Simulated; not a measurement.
**A series of single points on HfS**

System: HfS (Amm2, 2 atoms in the cell).
Method: DFT PBE, scalar-relativistic, plane waves, PAW, PAW set soft_1, no spin polarisation.

The 5 runs differ only in the geometry, by a strain of the cell at fixed fractional positions. Against run 3, the strain is εxx = −0.5 η, εyy = −0.5 η and εzz = η. The structure derives from a Materials Project entry.

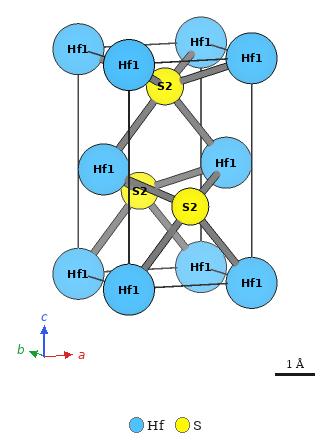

Figure 1. The structure of run 3 (ball-and-stick view of the cell 2 times as large as that of the calculation, set on its symmetry axes, seen slightly off an axis; atoms are numbered from 1 in the order of the input).

**Input of run 3**
```yaml
crystal:
  lattice:
    - [3.3980167136, 0.0, 0.0]
    - [-1.6990083568, 2.9427687964, 0.0]
    - [0.0, 0.0, 3.4519891521]
  atoms:
    - { symbol: Hf, position: [0.0032655184, 0.0065310368, 0.0] }
    - { symbol: S, position: [0.6484865092, 0.2969730185, 0.5] }
basis:
  ecutwfc: 420
kpoints:
  mp_grid: { grid: [15, 15, 14] }
hamiltonian:
  xc: pbe
  pseudopotentials: { kind: paw, paw: { folder: soft_1 } }
scf:
  occupations: { method: gaussian, width: 0.15 }
output:
  forces: true
  stress: true
  eigenvalues: true
```

Command:
```bash
dft run input.yaml --threads 1 --pin off --max-ram 2048MiB --backend cpu --events-out ev --progress --plain --runs-dir out
```

Lattice vectors (Å) and fractional positions of run 3:
```
   3.398017    0.000000    0.000000
  -1.699008    2.942769    0.000000
   0.000000    0.000000    3.451989
Hf  0.003266  0.006531  0.000000
S   0.648487  0.296973  0.500000
```

Run 2 differs from it as follows:
```diff
-    - [3.3980167136, 0.0, 0.0]
-    - [-1.6990083568, 2.9427687964, 0.0]
-    - [0.0, 0.0, 3.4519891521]
+    - [3.4574820061, 0.0, 0.0]
+    - [-1.728741003, 2.9942672504, 0.0]
+    - [0.0, 0.0, 3.3311695318]
```

**Results, with one run withheld**

```tsv
run	strain parameter η (%)	free energy per atom, from the lowest run given (meV)	pressure (GPa)
1	−7.0000	75.69	3.79
2	−3.5000	?	?
3	0.0000	0.00	0.79
4	3.5000	10.53	0.35
5	7.0000	50.96	0.53
```

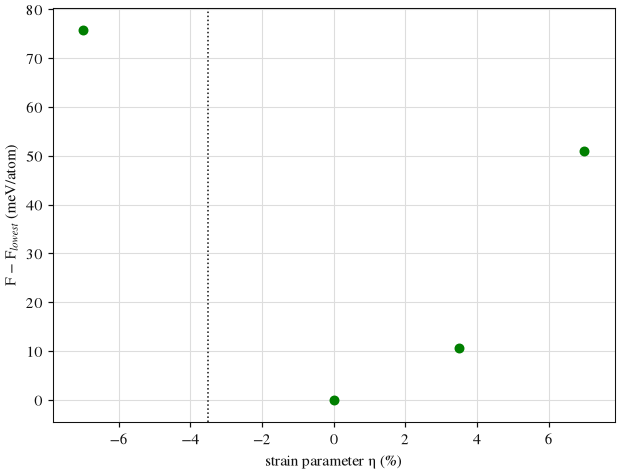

Figure 2. Free energy per atom of the runs given; the dotted line marks run 2.

Estimate the energy of run 2 from the others.

A quadratic polynomial in the coordinate, fitted to the 4 runs given, misses them by at most 0.51 meV per atom. With x = η − 0.8750, it reads F = −0.16061 + 0.50205 x + 1.2858 x² (meV per atom). At run 2 it gives 22.25 meV per atom, and the run itself gives 19.76. The fit has its minimum at η = 0.6798 %. So low a polynomial doesn't follow these energies more closely.

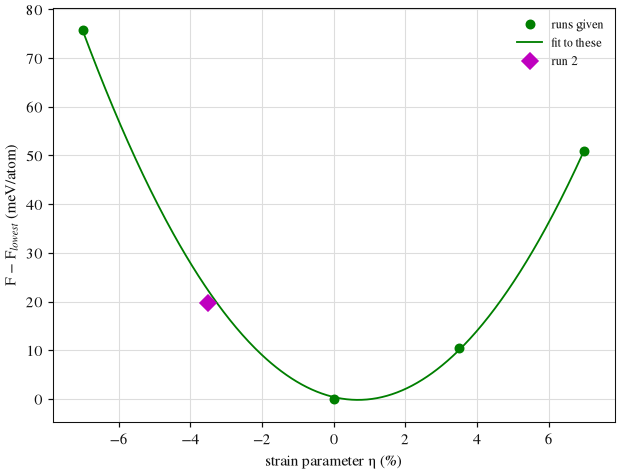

Figure 3. The fit and the withheld run.

**Output, shortened to warnings, some set-up lines, iterations and results (run 2)**
```
Basis set: ecut = 420 eV, 677 PW (Γ), exchange–correlation on 48×48×48 points (8 copies of the dense FFT grid, shifted against one another)
Symmetry: 4 space group operations
k-points: 512 of 3150 (time reversal used)
Initial density: superposition of atomic densities (chi_scale 0.1, normalization cell, long waves kept (reshape's long-wave potential 0.00 eV rms))
[...]
SCF iter   1: F=—  HF=-16627.411646 eV  |F-HF|=—  |Δ(HF+E_count)|=         —  Δρ=4.65e-2  dr2=9.51e-1  ethr=3.10e-3  ⟨swp⟩=5.9  Hψ=47686  notcnv=0
SCF iter   2: F=—  HF=-16627.220941 eV  |F-HF|=—  |Δ(HF+E_count)|=   1.91e-1  Δρ=2.47e-2  dr2=2.54e-1  ethr=2.97e-3  ⟨swp⟩=2.0  Hψ=16357  notcnv=0
SCF iter   3: F=—  HF=-16627.165728 eV  |F-HF|=—  |Δ(HF+E_count)|=   5.52e-2  Δρ=6.41e-3  dr2=1.07e-2  ethr=7.92e-4  ⟨swp⟩=2.0  Hψ=18416  notcnv=0
SCF iter   4: F=—  HF=-16627.146487 eV  |F-HF|=—  |Δ(HF+E_count)|=   1.92e-2  Δρ=2.42e-3  dr2=1.43e-3  ethr=3.34e-5  ⟨swp⟩=2.2  Hψ=22899  notcnv=0
SCF iter   5: F=—  HF=-16627.147328 eV  |F-HF|=—  |Δ(HF+E_count)|=   8.41e-4  Δρ=6.36e-4  dr2=1.99e-4  ethr=4.46e-6  ⟨swp⟩=2.0  Hψ=16360  notcnv=0
SCF iter   6: F=—  HF=-16627.147225 eV  |F-HF|=—  |Δ(HF+E_count)|=   1.03e-4  Δρ=1.16e-4  dr2=3.49e-6  ethr=6.21e-7  ⟨swp⟩=2.0  Hψ=18440  notcnv=0
SCF iter   7: F=—  HF=-16627.147231 eV  |F-HF|=—  |Δ(HF+E_count)|=   5.59e-6  Δρ=3.73e-5  dr2=2.82e-7  ethr=1.09e-8  ⟨swp⟩=2.4  Hψ=18336  notcnv=0
SCF iter   8: F=-16627.147231 eV  HF=-16627.147231 eV  |F-HF|=1.04e-8  |Δ(HF+E_count)|=   4.68e-8  Δρ=9.64e-6  dr2=2.03e-8  ethr=3.13e-10  ⟨swp⟩=7.3  Hψ=54740  notcnv=0
SCF 1 converged in 8 iterations: F = -16627.147231 eV  dr2 = 2.03e-8
SCF converged after 8 iterations
Free energy (F): -16627.147231 eV
Harris-Foulkes:  -16627.147231 eV  (|F-HF|=1.04e-8)
Internal energy: -16627.145317 eV  (E = F + TS)
E sigma→0 (E₀):  -16627.146274 eV
Entropy (-TS):   -0.001914 eV (-0.957 meV/atom)
Fermi energy:    17.191896 eV
--- Per-component energies (eV) ---
  E_band       = -4.927158
  E_kinetic    = 517.863430
  E_local      = -6962.704467  (includes V_loc(G=0)·N_el)
  E_nonlocal   = 93.060250
  E_hartree    = 3377.057625
  E_xc         = -357.192289
  E_vxc        = -340.166346  (∫ρ·V_xc dr)
  E_paw        = -8305.229334  (= ΣΔE_a)
  E_vpaw       = -67.087751  (= ΣTr[D̂ρ^β])
  E_aug_tail   = 0.000087  (compensation charges beyond the density's cutoff)
  E_ewald      = -4990.000619
  E_smearing   = -0.001914  (= −TS)
  E_closure    = 0.000000  (closes the sum)
  Σ components = -16627.147231   (vs F -16627.147231, Δ=0.00e0)
--- Forces (eV/Å), atoms counted from 1 ---
  atom   1  Hf    -0.00000000    -1.17909563     0.00000000
  atom   2  S      0.00000000     1.17895948     0.00000000
  max |Σ_I F_I| component: 1.36e-4 eV/Å
--- Stress (GPa, compression-positive) ---
        2.079685      -0.000000       0.000000
       -0.000000      -4.608322       0.000000
        0.000000       0.000000       8.181549
  P = ⅓ Tr σ = 1.8843 GPa (18.843 kbar)
```

Notes: Spin–orbit coupling is left out, which matters for Hf.

Run times: 5 timed runs behind this (PBE single point; inputs of 2 atoms) took 15 to 18 s of wall time each (median 16 s), on one thread of Intel Xeon 6975P-C (Granite Rapids). The hosts were shared, so the times are rough. The program was a development build.
